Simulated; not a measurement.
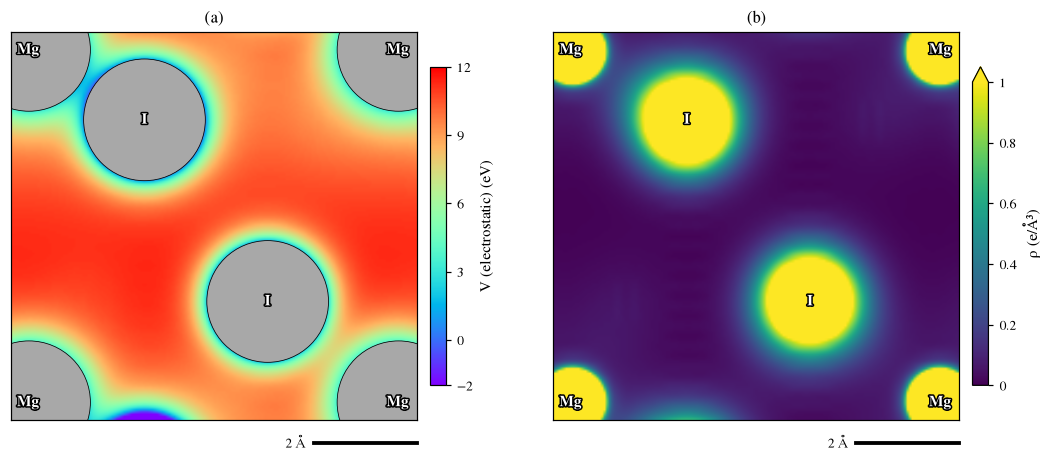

The picture shows: MgI$_{2}$. (a) electrostatic potential energy of an electron; (b) valence charge density (pseudo) on the (010) plane of the conventional cell. Grey discs cover the atomic cores in the potential map.

Space group Cm; changed on purpose from its base cell (atom 1 (Mg) moved by (-0.150, +0.300) A along y and z); not relaxed (largest force 1.8 eV/Å).

The calculation used an electronic-structure code, DFT PBEsol, scalar-relativistic, plane waves, PAW.

Input file:

```
crystal:
  lattice:
    - [4.1537001214, 0.0, 0.0]
    - [-2.0768500607, 3.5972098248, 0.0]
    - [0.0, 0.0, 6.862]
  atoms:
    - { symbol: Mg, position: [-0.0208494927, -0.0416989854, 0.0437190324] }
    - { symbol: I, position: [0.3333333333, 0.6666666667, 0.75763] }
    - { symbol: I, position: [0.6666666667, 0.3333333333, 0.24237] }
basis:
  ecutwfc: 420
kpoints:
  mp_grid: { grid: [6, 6, 4] }
hamiltonian:
  xc: pbesol
scf:
  occupations: { method: gaussian, width: 0.05 }
output:
  forces: true
  stress: true
  eigenvalues: true
  write_density: true
  write_potential: true
  elf: true
  volumetric_format: npy
```

Command:

```sh
dft run input.yaml --threads 1 --pin off --max-ram 2560MiB --backend cpu --events-out ev --progress --plain --runs-dir out
```

Below, planes, directions and counts refer to the conventional cell (a = 7.19 Å, b = 4.15 Å, c = 6.86 Å, α = 90.00°, β = 90.00°, γ = 90.00°).

Question: Describe what can be read from this map.

Answer: The plane passes through Mg and I nuclei.
Mg–I (2.63 Å): ρ at the midpoint is about 0.4 e/Å³.
Between the atoms the lowest density in this plane is 0.005 e/Å³.
Outside the cores the potential energy rises away from the atoms and is highest about 2.5 Å from the nearest atoms; its zero is arbitrary.

Question: Does the calculation make it a metal, or give it a gap?

Answer: It is gapped, with a Kohn–Sham gap of 2.8 eV at the computed k-points (the band edges may lie off the mesh, which would make the gap smaller).

Timing: the PBEsol single point behind this (3 atoms in its input) took 17 s (wall time) on one thread of Arm Neoverse V1, with a peak memory of 0.37 GiB. The host was shared with other jobs. The program was a development build.
